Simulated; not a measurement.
Te$_{2}$Mo

The calculation's input:

```
crystal:
  lattice:
    - [3.5613831954, 0.0, 0.0]
    - [-1.7806915977, 3.0842483198, 0.0]
    - [0.0, 0.0, 38.99026814]
  atoms:
    - { symbol: Te, position: [0.3333333333, 0.6666666667, 0.32822317] }
    - { symbol: Te, position: [0.3333333333, 0.6666666667, 0.95181809] }
    - { symbol: Te, position: [0.6666666667, 0.3333333333, 0.14008092] }
    - { symbol: Te, position: [0.6666666667, 0.3333333333, 0.76363067] }
    - { symbol: Te, position: [0.6666666667, 0.3333333333, 0.04818191] }
    - { symbol: Te, position: [0.6666666667, 0.3333333333, 0.67177683] }
    - { symbol: Te, position: [0.3333333333, 0.6666666667, 0.23636933] }
    - { symbol: Te, position: [0.3333333333, 0.6666666667, 0.85991908] }
    - { symbol: Mo, position: [0.6666666667, 0.3333333333, 0.282338] }
    - { symbol: Mo, position: [0.6666666667, 0.3333333333, 0.90585884] }
    - { symbol: Mo, position: [0.3333333333, 0.6666666667, 0.09414116] }
    - { symbol: Mo, position: [0.3333333333, 0.6666666667, 0.717662] }
hamiltonian:
  xc: rpbe
  pseudopotentials: { kind: paw }
kpoints:
  mp_grid: { grid: [9, 9, 1] }
  band_path:
    path:
      - [[0.0, 0.0, 0.0], [0.5, 0.0, 0.0], [0.3333333333, 0.3333333333, 0.0], [0.0, 0.0, 0.0], [0.0, 0.0, 0.5], [0.5, 0.0, 0.5], [0.3333333333, 0.3333333333, 0.5], [0.0, 0.0, 0.5]]
      - [[0.5, 0.0, 0.5], [0.5, 0.0, 0.0]]
      - [[0.3333333333, 0.3333333333, 0.0], [0.3333333333, 0.3333333333, 0.5]]
    npoints: 10
scf:
  occupations: { method: fermi_dirac, width: 0.05 }
  n_extra_bands: 30
output:
  forces: true
  stress: true
  eigenvalues: true
  fatbands: false
  write_density: true
  write_potential: true
  elf: true
  volumetric_format: npy
```

Run with:

```sh
dft run input.yaml --threads 4 --pin off --max-ram 11264MiB --backend cpu --events-out ev --progress --plain --runs-dir out
```

Below, planes, directions and counts refer to the conventional cell (a = 3.56 Å, b = 3.56 Å, c = 38.99 Å, α = 90.00°, β = 90.00°, γ = 120.00°).

Space group P-3m1; a structure from a database of computed crystals, not necessarily the ambient phase; not relaxed (largest force 0.4 eV/Å).

These are results of Kohn-Sham DFT of a periodic cell, RPBE, built-in PAW, not measurements.

Q: What can the converged valence pseudo-density and electron localisation function tell about the bonding?

A: Te–Mo (2.73 Å): the density is about 0.45 e/Å³ at the midpoint; the ELF is about 0.55 at the midpoint.

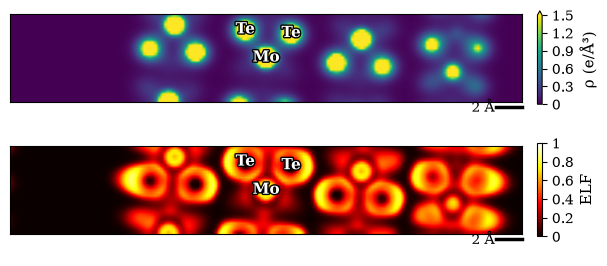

Computed valence pseudo-density and electron localisation function on the (111) plane of the conventional cell, in this order. Atoms just off the plane (Te, 0.3 Å away and Mo, 0.3 Å away) can leave unmarked features too.

Core electrons are frozen (PAW), and the valence fields are smoothed inside the atomic spheres.

The RPBE band structure behind this (12 atoms in its input) took 47 s on 4 threads of Arm Neoverse V2, with a peak memory of 2.9 GiB. The host was shared with other jobs. The program was a development build.
